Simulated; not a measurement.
**Dielectric-response calculation, with input and output: ZrO2**

System: ZrO2 (12 atoms in the cell).
Method: DFT PBE, scalar-relativistic, plane waves, PAW, no spin polarisation.

The structure derives from an entry of the Crystallography Open Database.

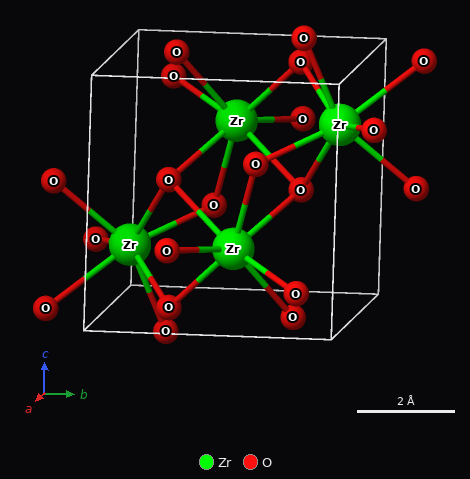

The structure as given in the input (ball-and-stick view of the cell of the calculation, seen slightly off an axis; bonded neighbours outside the cell are drawn too).

## Key numbers

```json
{"quantity": "outcome", "value": "converged"}
{"quantity": "space group (tolerance 0.01 Å)", "value": "P2₁/c (14)"}
{"quantity": "electrons treated", "value": "96"}
{"quantity": "free energy", "value": "−21296.0886 eV"}
{"quantity": "Fermi energy", "value": "10.493 eV"}
{"quantity": "gap on the k-point mesh", "value": "3.64 eV"}
{"quantity": "largest force (length of the vector)", "value": "0.001 eV/Å"}
{"quantity": "ε∞ (xx, yy, zz)", "value": "5.34, 5.43, 5.00"}
{"quantity": "Born charges (mean of the diagonal)", "value": "all 4 Zr atoms (5.33 e); O9, O10, O11, O12 (−2.70 e); O5, O6, O7, O8 (−2.63 e)"}
{"quantity": "hardware", "value": "4 threads of Arm Neoverse N1, 98 GiB of memory available, shared host"}
{"quantity": "wall time", "value": "2.7 min (CPU time 10 min)"}
{"quantity": "peak memory", "value": "1.5 GiB"}
```

## Input
```yaml
crystal:
  lattice:
    - [5.1382660554, 0.0, -0.0077818122]
    - [0.0, 5.2327198348, 0.0]
    - [-0.8539865131, 0.0, 5.2365110953]
  atoms:
    - { symbol: Zr, position: [0.276868476, 0.0424688487, 0.2096956232] }
    - { symbol: Zr, position: [0.723131524, 0.5424688487, 0.2903043768] }
    - { symbol: Zr, position: [0.723131524, 0.9575311513, 0.7903043768] }
    - { symbol: Zr, position: [0.276868476, 0.4575311513, 0.7096956232] }
    - { symbol: O, position: [0.4477293987, 0.7581636158, 0.4797854835] }
    - { symbol: O, position: [0.5522706013, 0.2581636158, 0.0202145165] }
    - { symbol: O, position: [0.5522706013, 0.2418363842, 0.5202145165] }
    - { symbol: O, position: [0.4477293987, 0.7418363842, 0.9797854835] }
    - { symbol: O, position: [0.0719828543, 0.3398143569, 0.338096019] }
    - { symbol: O, position: [0.9280171457, 0.8398143569, 0.161903981] }
    - { symbol: O, position: [0.9280171457, 0.6601856431, 0.661903981] }
    - { symbol: O, position: [0.0719828543, 0.1601856431, 0.838096019] }
basis:
  ecutwfc: 420
  ecutrho_ratio: 4
kpoints:
  mp_grid: { grid: [4, 4, 4] }
hamiltonian:
  xc: pbe
scf:
  occupations: { method: fixed }
output:
  forces: true
  stress: false
  eigenvalues: true
dielectric:
  field_mesh: kpoints
```

Command:
```bash
dft run input.yaml --threads 4 --pin off --max-ram 10240MiB --backend cpu --events-out ev --progress --plain --runs-dir out
```

## What the program printed
```
Engine: dft, aarch64-unknown-linux-gnu
Pseudopotentials: kind: paw
Pseudopotential: Zr, paw, valence charge 12, recommended cutoff 420 eV (normal), Zr.paw
Pseudopotential: O, paw, valence charge 6, recommended cutoff 420 eV (normal), O.paw
Functional definition: PBE
  parameter kappa = 0.804
  parameter beta = 0.06672455060314922
  exchange = pbe_x(kappa = kappa, mu = beta*pi^2/3)
  correlation = pbe_c(beta = beta)
Crystal: 12 atoms, lattice volume = 140.760 Å³
Basis set: ecut = 420 eV, 2747 PW (Γ), exchange–correlation on 72×72×72 points (8 copies of the dense FFT grid, shifted against one another)
Bands: 60, of which v1, the nominal top of the filled ones, is band 48 counted from 1 (47 counted from 0)
Symmetry: 4 space group operations
k-points: 36 of 64 (irreducible under 1 space group operation, time reversal used)
Non-local potential: Zr, projectors of the file, l = 0: 3, l = 1: 2, l = 2: 2, l = 3: 2
Non-local potential: O, projectors of the file, l = 0: 2, l = 1: 2, l = 2: 1
PAW form: soft (Blöchl's): semilocal exchange-correlation on the pseudo side does not see the compensation charge
PAW one-centre angular grid: Zr, 590 points (default); XC on 64 Gauss nodes
PAW one-centre angular grid: O, 110 points (default); XC on 64 Gauss nodes
Initial density: superposition of atomic densities (neutral atoms: chi_scale 0, normalization atom), corrected by the library's trained network
Initial wavefunctions: pseudopotential atomic-orbital guess
Functional: x = pbe(κ = 0.804, μ = 0.2195149727645171), c = pbe(β = 0.06672455060314922)
SCF iter   1: F=—  HF=-21296.086851 eV  |F-HF|=—  |Δ(HF+E_count)|=         —  Δρ=3.52e-3  dr2=5.94e-3  ethr=1.77e-3  ⟨swp⟩=3.4  Hψ=7163  notcnv=0  defer=313
preconditioner: auto → Resta (q_TF=auto, 2.560 Å⁻¹)  ε∞=4.1  [insulator: Δε(μ)=3.646 eV  Ē_g=16.716 eV  n_scr=34 (ndim 8)  ℏωp=29.4 eV  f_vac=0.026  ε∞_Penn≈4.1]
SCF iter   2: F=—  HF=-21296.087360 eV  |F-HF|=—  |Δ(HF+E_count)|=   5.09e-4  Δρ=1.83e-3  dr2=1.19e-3  ethr=6.19e-6  ⟨swp⟩=2.2  Hψ=4293  notcnv=0  defer=360
SCF iter   3: F=—  HF=-21296.088302 eV  |F-HF|=—  |Δ(HF+E_count)|=   9.42e-4  Δρ=7.53e-4  dr2=3.18e-4  ethr=1.24e-6  ⟨swp⟩=2.0  Hψ=2907  notcnv=0  defer=360
SCF iter   4: F=—  HF=-21296.088552 eV  |F-HF|=—  |Δ(HF+E_count)|=   2.50e-4  Δρ=9.68e-5  dr2=8.20e-6  ethr=3.32e-7  ⟨swp⟩=2.0  Hψ=3106  notcnv=0  defer=331
SCF iter   5: F=—  HF=-21296.088566 eV  |F-HF|=—  |Δ(HF+E_count)|=   1.32e-5  Δρ=6.80e-5  dr2=5.24e-6  ethr=8.55e-9  ⟨swp⟩=2.0  Hψ=3482  notcnv=0  defer=226
SCF iter   6: F=—  HF=-21296.088565 eV  |F-HF|=—  |Δ(HF+E_count)|=   4.44e-7  Δρ=1.36e-5  dr2=2.76e-7  ethr=5.46e-9  ⟨swp⟩=2.0  Hψ=2943  notcnv=0  defer=226
SCF iter   7: F=—  HF=-21296.088565 eV  |F-HF|=—  |Δ(HF+E_count)|=   1.90e-7  Δρ=4.06e-6  dr2=2.22e-8  ethr=2.88e-10  ⟨swp⟩=2.0  Hψ=2875  notcnv=0  defer=226
SCF iter   8: F=—  HF=-21296.088565 eV  |F-HF|=—  |Δ(HF+E_count)|=   3.31e-8  Δρ=6.79e-7  dr2=7.81e-10  ethr=2.31e-11  ⟨swp⟩=2.0  Hψ=3025  notcnv=0  defer=226
SCF iter   9: F=-21296.088565 eV  HF=-21296.088565 eV  |F-HF|=4.73e-11  |Δ(HF+E_count)|=   1.14e-9  Δρ=1.69e-7  dr2=4.17e-11  ethr=1.00e-12  ⟨swp⟩=13.0  Hψ=10561  notcnv=0
SCF 1 converged in 9 iterations: F = -21296.088565 eV  dr2 = 4.17e-11
  greatest PAW one-centre occupation: 0.995 electrons in one spin orbital (limit 2), on the Zr atom at site 3 (counted from 0), in its partial waves of l = 0
```

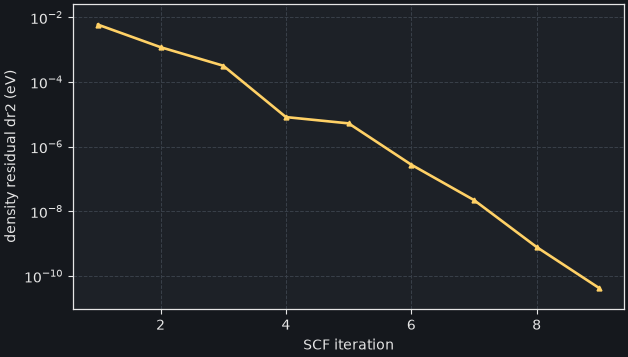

Convergence of the self-consistent field: density residual dr2 against the SCF iteration. The residual falls at every step.

```
NSCF: frozen V_eff on 2 k-points
DFPT response loops at Γ: preconditioner auto → Resta (q_TF=auto, 2.560 Å⁻¹)  ε∞=4.1 (no band partly filled); β = 1.00, the filter's whole step (`scf.mixing.beta` (0.50) is not read by the response loops at its default; to damp them type it under 1.00, their step now; it binds the ground state too); Broyden in place of MSR1
SCF converged after 9 iterations
Free energy (F): -21296.088565 eV
Harris-Foulkes:  -21296.088565 eV  (|F-HF|=4.73e-11)
Internal energy: -21296.088565 eV  (E = F + TS)
E sigma→0 (E₀):  -21296.088565 eV
Fermi energy:    10.493264 eV
--- Per-component energies (eV) ---
  E_band       = -362.971190
  E_kinetic    = 2750.802012
  E_local      = -5069.943626  (includes V_loc(G=0)·N_el)
  E_nonlocal   = 685.719651
  E_hartree    = 1700.617182
  E_xc         = -1247.240807
  E_vxc        = -1530.373325  (∫ρ·V_xc dr)
  E_paw        = -13075.898458  (= ΣΔE_a)
  E_vpaw       = -600.430324  (= ΣTr[D̂ρ^β])
  E_aug_tail   = 0.019962  (compensation charges beyond the density's cutoff)
  E_ewald      = -7040.164481
  E_smearing   = -0.000000  (= −TS)
  E_closure    = -0.000000  (closes the sum)
  Σ components = -21296.088565   (vs F -21296.088565, Δ=0.00e0)
--- Forces (eV/Å), atoms counted from 1 ---
  atom   1  Zr     0.00032049    -0.00029688     0.00010173
  atom   2  Zr    -0.00032049    -0.00029688    -0.00010173
  atom   3  Zr    -0.00032049     0.00029688    -0.00010173
  atom   4  Zr     0.00032049     0.00029688     0.00010173
  atom   5  O     -0.00043048     0.00113591    -0.00039822
  atom   6  O      0.00043048     0.00113591     0.00039822
  atom   7  O      0.00043048    -0.00113591     0.00039822
  atom   8  O     -0.00043048    -0.00113591    -0.00039822
  atom   9  O      0.00100458    -0.00040720    -0.00000361
  atom  10  O     -0.00100458    -0.00040720     0.00000361
  atom  11  O     -0.00100458     0.00040720     0.00000361
  atom  12  O      0.00100458     0.00040720    -0.00000361
  max |Σ_I F_I| component: 2.17e-19 eV/Å
--- Band table (eV; the first three rows and the last of 36) ---
  k-point 0: bands = ["-37.0157", "-36.9533", "-36.9456", "-36.9441", "-15.6579", "-15.6000", "-15.5922", "-15.2569", "-15.1692", "-15.1178", "-15.0540", "-15.0231", "-14.9811", "-14.9559", "-14.9091", "-14.8317", "-7.0891", "-6.1211", "-5.9367", "-5.8367", "-5.3269", "-5.2309", "-5.0083", "-4.8986", "5.5136", "5.5408", "6.0168", "6.1417", "6.1545", "6.5130", "7.2909", "7.4105", "7.6737", "7.8800", "7.9755", "8.0767", "8.6271", "8.6971", "8.7015", "8.7711", "8.9113", "9.3715", "9.4070", "9.6843", "9.8435", "10.0366", "10.3168", "10.4933", "14.4944", "14.9203", "15.2024", "15.4496", "15.4833", "15.9540", "16.1662", "16.3271", "16.3940", "16.9428", "17.0952", "17.1143"]
  k-point 1: bands = ["-37.0062", "-36.9609", "-36.9459", "-36.9458", "-15.6043", "-15.5445", "-15.5032", "-15.3157", "-15.2593", "-15.0703", "-15.0643", "-15.0437", "-14.9890", "-14.9518", "-14.9222", "-14.9208", "-6.8483", "-6.0557", "-5.9245", "-5.8391", "-5.3839", "-5.3009", "-5.1364", "-4.9604", "5.6658", "5.8051", "6.1229", "6.2899", "6.5176", "6.7195", "7.1112", "7.3736", "7.4002", "7.8206", "7.9759", "8.1217", "8.2680", "8.5092", "8.6384", "8.7955", "9.0018", "9.1045", "9.3092", "9.5271", "9.8630", "9.9662", "10.1605", "10.2961", "14.5843", "14.9322", "14.9463", "15.3055", "15.8515", "15.9464", "16.3270", "16.3715", "16.5712", "16.6913", "17.1504", "17.4803"]
  k-point 2: bands = ["-36.9833", "-36.9833", "-36.9462", "-36.9462", "-15.4613", "-15.4613", "-15.4232", "-15.4232", "-15.2568", "-15.2568", "-15.0224", "-15.0224", "-15.0070", "-15.0070", "-14.9435", "-14.9435", "-6.2863", "-6.2863", "-5.9324", "-5.9324", "-5.3414", "-5.3414", "-5.1649", "-5.1649", "5.9970", "5.9970", "6.4683", "6.4683", "6.8334", "6.8334", "7.1263", "7.1263", "7.4953", "7.4953", "7.8159", "7.8159", "8.1487", "8.1487", "8.6475", "8.6475", "8.9682", "8.9682", "9.5477", "9.5477", "9.7438", "9.7438", "10.0707", "10.0707", "14.7463", "14.7463", "15.0480", "15.0480", "15.9885", "15.9885", "16.4640", "16.4640", "16.6461", "16.6461", "17.3432", "17.3432"]
  k-point 35: bands = ["-36.9730", "-36.9730", "-36.9563", "-36.9563", "-15.6242", "-15.6242", "-15.5687", "-15.5687", "-15.0526", "-15.0526", "-14.9835", "-14.9835", "-14.9691", "-14.9691", "-14.8929", "-14.8929", "-6.3980", "-6.3980", "-6.1356", "-6.1356", "-5.1473", "-5.1473", "-5.0256", "-5.0256", "6.2309", "6.2309", "6.5326", "6.5326", "6.7355", "6.7355", "7.1255", "7.1255", "7.7889", "7.7889", "7.8788", "7.8788", "8.3228", "8.3228", "8.4089", "8.4089", "9.0418", "9.0418", "9.3288", "9.3288", "9.4626", "9.4626", "9.8362", "9.8362", "14.6784", "14.6784", "15.1810", "15.1810", "15.4842", "15.4842", "15.8900", "15.8900", "16.7197", "16.7197", "16.7840", "16.7840"]
--- Dielectric response (ions clamped): 3 representative field directions + reference, on 36 of 64 k-points (Σ response iterations 30) ---
  k mesh reduced under 1 symmetry operation, with k and −k counted as one. Each operation leaves every solved perturbation unchanged. A smaller set is not considered because the run solves the response to a homogeneous field
  ε∞ (high-frequency dielectric tensor):
        5.344913    -0.000000     0.179212
       -0.000000     5.427311    -0.000000
        0.179211    -0.000000     5.002033
  Born effective charges Z* (e; rows j = field, columns β = displacement):
    site 0:
         5.53306   -0.44901    0.23505
        -0.12439    5.57306    0.16119
         0.23552    0.40468    4.89010
    site 1:
         5.53306    0.44901    0.23505
         0.12439    5.57306   -0.16119
         0.23552   -0.40468    4.89010
    site 2:
         5.53306   -0.44901    0.23505
        -0.12439    5.57306    0.16119
         0.23552    0.40468    4.89010
    site 3:
         5.53306    0.44901    0.23505
         0.12439    5.57306   -0.16119
         0.23552   -0.40468    4.89010
    site 4:
        -2.46377    0.16893   -0.02699
         0.21236   -2.82151    0.40397
        -0.03827    0.43189   -2.60993
    site 5:
        -2.46377   -0.16893   -0.02699
        -0.21236   -2.82151   -0.40397
        -0.03827   -0.43189   -2.60993
    site 6:
        -2.46377    0.16893   -0.02699
         0.21236   -2.82151    0.40397
        -0.03827    0.43189   -2.60993
    site 7:
        -2.46377   -0.16893   -0.02699
        -0.21236   -2.82151   -0.40397
        -0.03827   -0.43189   -2.60993
    site 8:
        -3.06929    1.17955   -0.20806
         1.46734   -2.75155   -0.67560
        -0.19725   -0.68715   -2.28017
    site 9:
        -3.06929   -1.17955   -0.20806
        -1.46734   -2.75155    0.67560
        -0.19725    0.68715   -2.28017
    site 10:
        -3.06929    1.17955   -0.20806
         1.46734   -2.75155   -0.67560
        -0.19725   -0.68715   -2.28017
    site 11:
        -3.06929   -1.17955   -0.20806
        -1.46734   -2.75155    0.67560
        -0.19725    0.68715   -2.28017
  Z* charge neutrality: 1.882e-5 e pre-enforcement
  k-mesh period / interband length: 20.6 Å / 1.31 Å = 15.63 at k = (0.0000, 0.0000, 0.0000), direct gap 4.001 eV — 14 or more, which is no proof of convergence
```
